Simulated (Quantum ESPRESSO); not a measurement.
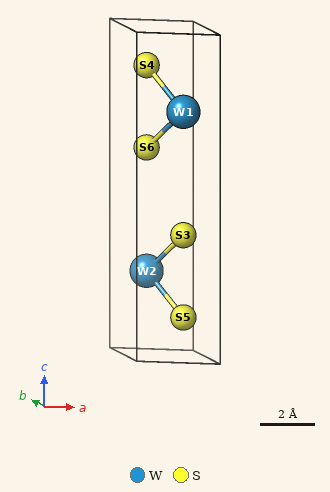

*The input geometry (ball-and-stick view of the cell of the calculation, seen slightly off an axis; atoms are numbered from 1 in the order of the input). An atom can appear more than once, as a periodic image.*

Near neighbours in the periodic cell (some may lie outside the picture): W has 6 S at 2.41 Å; S has 3 W at 2.41 Å.

Relaxation of cell and atoms of WS2 (part 1 of 2)

- system: WS2 (6 atoms in the cell)
- method: Kohn-Sham DFT of a periodic cell, PBEsol, DFT+U, GBRV 1.5 PBEsol (Quantum ESPRESSO 7.5)

The structure derives from an entry of the Crystallography Open Database. The run did not end well.

## Log
```
This program is part of the open-source Quantum ESPRESSO suite
     for quantum simulation of materials; please cite
         "P. Giannozzi et al., J. Phys.:Condens. Matter 21 395502 (2009);
         "P. Giannozzi et al., J. Phys.:Condens. Matter 29 465901 (2017);
         "P. Giannozzi et al., J. Chem. Phys. 152 154105 (2020);
          URL
     in publications or presentations arising from this work. More details at

     Message from routine setup:
     using ibrav=0 with symmetry is DISCOURAGED, use correct ibrav instead

     Subspace diagonalization in iterative solution of the eigenvalue problem:
     a serial algorithm will be used

     --------------------
     sticks:   dense  smooth     PW     G-vecs:    dense   smooth      PW
     Min         561     279     81                59114    20917    3317
     Max         562     280     82                59119    20926    3326
     Sum        1123     559    163               118233    41843    6643

     Using Slab Decomposition

     bravais-lattice index     =            0
     lattice parameter (alat)  =       6.0093  a.u.
     unit-cell volume          =     738.7398 (a.u.)^3
     number of atoms/cell      =            6
     number of atomic types    =            2
     number of electrons       =        52.00
     number of Kohn-Sham states=           39
     kinetic-energy cutoff     =      56.0000  Ry
     charge density cutoff     =     448.0000  Ry
     scf convergence threshold =      1.2E-09
     mixing beta               =       0.3000
     number of iterations used =            8  plain     mixing
     energy convergence thresh.=      1.0E-05
     force convergence thresh. =      4.0E-04
     press convergence thresh. =      3.0E-01
     Exchange-correlation= SLA  PW   PSX  PSC
                           (   1   4  10   8   0   0   0)
     nstep                     =           40

     Hubbard projectors: ortho-atomic
     Hubbard parameters of DFT+U (Dudarev formulation) in eV:
     U(W-5d) =  3.0000

     Internal variables: lda_plus_u =T, lda_plus_u_kind = 0

     Internal variables: orbital_resolved =F, hub_pot_fix =F, apply_U = F

     celldm(1)=   6.009329  celldm(2)=   0.000000  celldm(3)=   0.000000
     celldm(4)=   0.000000  celldm(5)=   0.000000  celldm(6)=   0.000000

     crystal axes: (cart. coord. in units of alat)
               a(1) = (   1.000000   0.000000   0.000000 )
               a(2) = (  -0.500000   0.866025   0.000000 )
               a(3) = (   0.000000   0.000000   3.930818 )

     reciprocal axes: (cart. coord. in units 2 pi/alat)
               b(1) = (  1.000000  0.577350 -0.000000 )
               b(2) = (  0.000000  1.154701  0.000000 )
               b(3) = (  0.000000 -0.000000  0.254400 )

     PseudoPot. # 1 for W  read from file:
     w_pbesol_v1.2.uspp.F.UPF
     Pseudo is Ultrasoft + core correction, Zval = 14.0
     Generated by new atomic code, or converted to UPF format
     Using radial grid of  923 points,  8 beta functions with:
                l(1) =   0
                l(2) =   0
                l(3) =   0
                l(4) =   1
                l(5) =   1
                l(6) =   2
                l(7) =   2
                l(8) =   3
     Q(r) pseudized with  6 coefficients,  rinner =    1.350   1.350   1.350
                                                       1.350   1.350   1.350
                                                       1.350

     PseudoPot. # 2 for S  read from file:
     s_pbesol_v1.4.uspp.F.UPF
     Pseudo is Ultrasoft + core correction, Zval =  6.0
     Generated by new atomic code, or converted to UPF format
     Using radial grid of  907 points,  6 beta functions with:
                l(1) =   0
                l(2) =   0
                l(3) =   1
                l(4) =   1
                l(5) =   2
                l(6) =   2
     Q(r) pseudized with  8 coefficients,  rinner =    1.300   1.300   1.300
                                                       1.300   1.300

     atomic species   valence    mass     pseudopotential
     W                14.00   183.84000     W ( 1.00)
     S                 6.00    32.06000     S ( 1.00)

     24 Sym. Ops., with inversion, found (12 have fractional translation)

   Cartesian axes

     site n.     atom                  positions (alat units)
         1        W      tau(   1) = (   0.5000000   0.2886751   2.9481132  )
         2        W      tau(   2) = (  -0.0000000   0.5773503   0.9827044  )
         3        S      tau(   3) = (   0.5000000   0.2886751   1.4740566  )
         4        S      tau(   4) = (  -0.0000000   0.5773503   3.4394654  )
         5        S      tau(   5) = (   0.5000000   0.2886751   0.4913522  )
         6        S      tau(   6) = (  -0.0000000   0.5773503   2.4567610  )

     number of k points=     4  Fermi-Dirac smearing, width (Ry)=  0.0037
                       cart. coord. in units 2pi/alat
        k(    1) = (   0.0000000   0.0000000   0.0000000), wk =   0.1250000
        k(    2) = (   0.0000000   0.2886751   0.0000000), wk =   0.7500000
        k(    3) = (   0.0000000  -0.5773503   0.0000000), wk =   0.3750000
        k(    4) = (   0.2500000   0.4330127   0.0000000), wk =   0.7500000

     Dense  grid:   118233 G-vectors     FFT dimensions: (  45,  45, 160)

     Smooth grid:    41843 G-vectors     FFT dimensions: (  30,  30, 120)

     Initial potential from superposition of free atoms

     starting charge      51.7992, renormalised to      52.0000

     negative rho (up, down):  1.224E-01 0.000E+00

     STARTING HUBBARD OCCUPATIONS:

     =================== HUBBARD OCCUPATIONS ===================
     ------------------------ ATOM    1 ------------------------
     Tr[ns(  1)] =   3.90000
     eigenvalues:
       0.390  0.390  0.390  0.390  0.390
     eigenvectors (columns):
       1.000  0.000  0.000  0.000  0.000
       0.000  1.000  0.000  0.000  0.000
       0.000  0.000  1.000  0.000  0.000
       0.000  0.000  0.000  1.000  0.000
       0.000  0.000  0.000  0.000  1.000
     occupation matrix ns (before diag.):
       0.390  0.000  0.000  0.000  0.000
       0.000  0.390  0.000  0.000  0.000
       0.000  0.000  0.390  0.000  0.000
       0.000  0.000  0.000  0.390  0.000
       0.000  0.000  0.000  0.000  0.390
     ------------------------ ATOM    2 ------------------------
     Tr[ns(  2)] =   3.90000
     eigenvalues:
       0.390  0.390  0.390  0.390  0.390
     eigenvectors (columns):
       1.000  0.000  0.000  0.000  0.000
       0.000  1.000  0.000  0.000  0.000
       0.000  0.000  1.000  0.000  0.000
       0.000  0.000  0.000  1.000  0.000
       0.000  0.000  0.000  0.000  1.000
     occupation matrix ns (before diag.):
       0.390  0.000  0.000  0.000  0.000
       0.000  0.390  0.000  0.000  0.000
       0.000  0.000  0.390  0.000  0.000
       0.000  0.000  0.000  0.390  0.000
       0.000  0.000  0.000  0.000  0.390

     Number of occupied Hubbard levels =    7.8000

     Atomic wfc used for Hubbard projectors are orthogonalized

     Starting wfcs are   42 randomized atomic wfcs

     Self-consistent Calculation

     iteration #  1     ecut=    56.00 Ry     beta= 0.30
     Davidson diagonalization with overlap
     ethr =  1.00E-02,  avg # of iterations =  6.0

     =================== HUBBARD OCCUPATIONS ===================
     ------------------------ ATOM    1 ------------------------
     Tr[ns(  1)] =   4.52314
     eigenvalues:
       0.411  0.411  0.460  0.460  0.520
     eigenvectors (columns):
       0.000  0.000  0.000  0.000  1.000
       0.991 -0.131  0.000  0.000  0.000
      -0.131 -0.991  0.000 -0.000  0.000
      -0.000 -0.000 -0.832  0.555  0.000
       0.000 -0.000 -0.555 -0.832  0.000
     occupation matrix ns (before diag.):
       0.520  0.000  0.000  0.000  0.000
       0.000  0.411  0.000 -0.000 -0.000
       0.000  0.000  0.411 -0.000 -0.000
       0.000 -0.000 -0.000  0.460 -0.000
       0.000 -0.000 -0.000 -0.000  0.460
     ------------------------ ATOM    2 ------------------------
     Tr[ns(  2)] =   4.52314
     eigenvalues:
       0.411  0.411  0.460  0.460  0.520
     eigenvectors (columns):
       0.000  0.000  0.000  0.000  1.000
       0.991 -0.131  0.000  0.000  0.000
      -0.131 -0.991  0.000 -0.000  0.000
      -0.000 -0.000 -0.832  0.555  0.000
       0.000 -0.000 -0.555 -0.832  0.000
     occupation matrix ns (before diag.):
       0.520  0.000  0.000  0.000  0.000
       0.000  0.411  0.000 -0.000 -0.000
       0.000  0.000  0.411 -0.000 -0.000
       0.000 -0.000 -0.000  0.460 -0.000
       0.000 -0.000 -0.000 -0.000  0.460

     Number of occupied Hubbard levels =    9.0463

     Threshold (ethr) on eigenvalues was too large:
     Diagonalizing with lowered threshold

     Davidson diagonalization with overlap
     ethr =  4.02E-04,  avg # of iterations =  2.0

     negative rho (up, down):  1.245E-01 0.000E+00

     total energy              =    -413.96965393 Ry
     estimated scf accuracy    <       0.22307539 Ry

     iteration #  2     ecut=    56.00 Ry     beta= 0.30
     Davidson diagonalization with overlap
     ethr =  4.29E-04,  avg # of iterations =  1.5

     negative rho (up, down):  1.268E-01 0.000E+00

     total energy              =    -413.98134794 Ry
     estimated scf accuracy    <       0.07540313 Ry

     iteration #  3     ecut=    56.00 Ry     beta= 0.30
     Davidson diagonalization with overlap
     ethr =  1.45E-04,  avg # of iterations =  5.5

     negative rho (up, down):  1.296E-01 0.000E+00

     total energy              =    -413.98742066 Ry
     estimated scf accuracy    <       0.01833414 Ry

     iteration #  4     ecut=    56.00 Ry     beta= 0.30
     Davidson diagonalization with overlap
     ethr =  3.53E-05,  avg # of iterations =  2.8

     negative rho (up, down):  1.323E-01 0.000E+00

     total energy              =    -413.98970578 Ry
     estimated scf accuracy    <       0.00338566 Ry

     iteration #  5     ecut=    56.00 Ry     beta= 0.30
     Davidson diagonalization with overlap
     ethr =  6.51E-06,  avg # of iterations =  3.0

     negative rho (up, down):  1.330E-01 0.000E+00

     total energy              =    -413.98990362 Ry
     estimated scf accuracy    <       0.00069577 Ry

     iteration #  6     ecut=    56.00 Ry     beta= 0.30
     Davidson diagonalization with overlap
     c_bands:  1 eigenvalues not converged
     ethr =  1.34E-06,  avg # of iterations =  7.2

     negative rho (up, down):  1.329E-01 0.000E+00

     total energy              =    -413.99003923 Ry
     estimated scf accuracy    <       0.00005109 Ry

     iteration #  7     ecut=    56.00 Ry     beta= 0.30
     Davidson diagonalization with overlap
     ethr =  9.83E-08,  avg # of iterations =  4.5

     negative rho (up, down):  1.327E-01 0.000E+00

     total energy              =    -413.99005611 Ry
     estimated scf accuracy    <       0.00001498 Ry

     iteration #  8     ecut=    56.00 Ry     beta= 0.30
     Davidson diagonalization with overlap
     ethr =  2.88E-08,  avg # of iterations =  2.0

     negative rho (up, down):  1.324E-01 0.000E+00

     total energy              =    -413.99006052 Ry
     estimated scf accuracy    <       0.00000132 Ry

     iteration #  9     ecut=    56.00 Ry     beta= 0.30
     Davidson diagonalization with overlap
     ethr =  2.54E-09,  avg # of iterations =  3.5

     negative rho (up, down):  1.324E-01 0.000E+00

     total energy              =    -413.99006089 Ry
     estimated scf accuracy    <       0.00000006 Ry

     iteration # 10     ecut=    56.00 Ry     beta= 0.30
     Davidson diagonalization with overlap
     ethr =  1.25E-10,  avg # of iterations =  4.5

     negative rho (up, down):  1.324E-01 0.000E+00

     total energy              =    -413.99006092 Ry
     estimated scf accuracy    <       0.00000002 Ry

[... 87 further cycles ...]
     iteration #  8     ecut=    56.00 Ry     beta= 0.30
     Davidson diagonalization with overlap
     ethr =  2.30E-12,  avg # of iterations =  4.0

     negative rho (up, down):  1.320E-01 0.000E+00

     total energy              =    -413.99239226 Ry
     estimated scf accuracy    <          1.3E-10 Ry

     iteration #  9     ecut=    56.00 Ry     beta= 0.30
     Davidson diagonalization with overlap
     ethr =  2.60E-13,  avg # of iterations =  3.2

     negative rho (up, down):  1.320E-01 0.000E+00

     End of self-consistent calculation

     =================== HUBBARD OCCUPATIONS ===================
     ------------------------ ATOM    1 ------------------------
     Tr[ns(  1)] =   4.86884
     eigenvalues:
       0.450  0.450  0.487  0.487  0.560
     eigenvectors (columns):
       0.000  0.000  0.000  0.000  1.000
       0.991 -0.131  0.000  0.000  0.000
      -0.131 -0.991  0.000 -0.000  0.000
      -0.000 -0.000 -0.845  0.534  0.000
       0.000 -0.000 -0.534 -0.845  0.000
     occupation matrix ns (before diag.):
       0.560  0.000  0.000  0.000  0.000
       0.000  0.450  0.000 -0.000 -0.000
       0.000  0.000  0.450 -0.000 -0.000
       0.000 -0.000 -0.000  0.487 -0.000
       0.000 -0.000 -0.000 -0.000  0.487
     ------------------------ ATOM    2 ------------------------
     Tr[ns(  2)] =   4.86884
     eigenvalues:
       0.450  0.450  0.487  0.487  0.560
     eigenvectors (columns):
       0.000  0.000  0.000  0.000  1.000
       0.991 -0.131  0.000  0.000  0.000
      -0.131 -0.991  0.000 -0.000  0.000
      -0.000 -0.000 -0.845  0.534  0.000
       0.000 -0.000 -0.534 -0.845  0.000
     occupation matrix ns (before diag.):
       0.560  0.000  0.000  0.000  0.000
       0.000  0.450  0.000 -0.000 -0.000
       0.000  0.000  0.450 -0.000 -0.000
       0.000 -0.000 -0.000  0.487 -0.000
       0.000 -0.000 -0.000 -0.000  0.487

     Number of occupied Hubbard levels =    9.7377

          k = 0.0000 0.0000 0.0000 (  5211 PWs)   bands (ev):

   -63.7031 -63.7031 -27.9563 -27.9563 -27.7941 -27.7941 -27.7941 -27.7941
    -4.7112  -4.5956  -3.0663  -2.8336   3.3412   3.9894   7.2861   7.3862
     7.3862   7.3920   7.3920   8.7271   8.7271   8.7507   8.7507   8.9788
     9.5823  10.5959  13.2853  13.2853  13.2892  13.2892  13.3644  13.3644
    13.4552  13.4552  15.5462  15.7865  18.4339  18.7813  18.9573

          k = 0.0000 0.2915-0.0000 (  5204 PWs)   bands (ev):
```

Time and hardware: the PBEsol+U cell relaxation behind this (6 atoms in its input) was stopped at its time limit after 10 min of wall time on 2 MPI ranks of Arm Neoverse N1. Command: `OMP_NUM_THREADS=1 mpirun -n 2 pw.x -in pw.in > pw.out`. The host was shared, so the time is rough.
